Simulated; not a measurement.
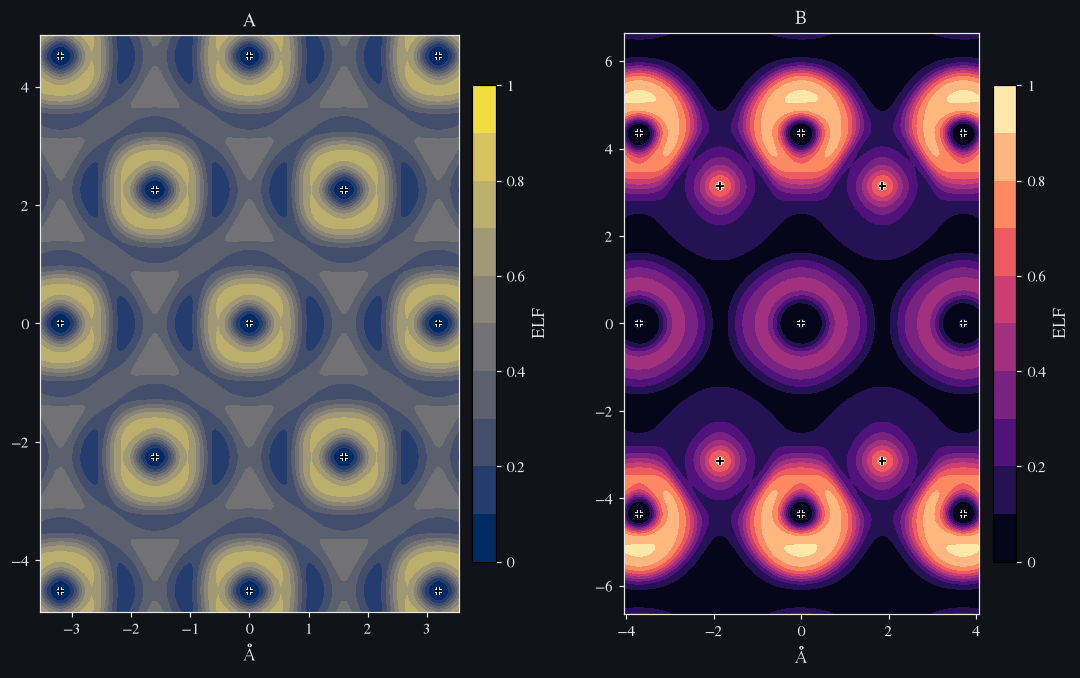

The electron localisation function of 2 systems, each on a plane through atoms (crosses mark nuclei in the plane).

The calculation used DFT PBEsol, scalar-relativistic, plane waves, PAW.

System 1: W, the (11̄0) plane of the conventional cell. Space group Im-3m; computed pressure about −11 GPa in this cell.

```
W
1.0
     3.19460    0.00000    0.00000
     0.00000    3.19460    0.00000
     0.00000    0.00000    3.19460
W
2
Direct
  0.50000 0.50000 0.50000
  0.00000 0.00000 0.00000
```

System 2: TlNi₂S₂, the (010) plane of the conventional cell. Space group I4/mmm; computed without spin polarisation.

Question: Match each panel to its system.

Answer: Panel A is system 1, W: the plane holds W. W–W (2.77 Å): the ELF is about 0.40 at the midpoint. Panel B is system 2, TlNi₂S₂: the plane holds Tl, Ni and S. Ni–S (2.22 Å): the ELF peaks at about 0.80 in the valence shell of S, 0.8 Å from its nucleus, and is about 0.45 at the midpoint.

Wall time of the runs: PBEsol single point (2 atoms), 1.8 s; PBEsol cell relaxation (5 atoms), 59 s. They ran on 2 threads of Intel Xeon 6975P-C (Granite Rapids). The times give a sense of scale, and aren't a controlled comparison. The hosts were shared, so the times are rough. The program was a development build.
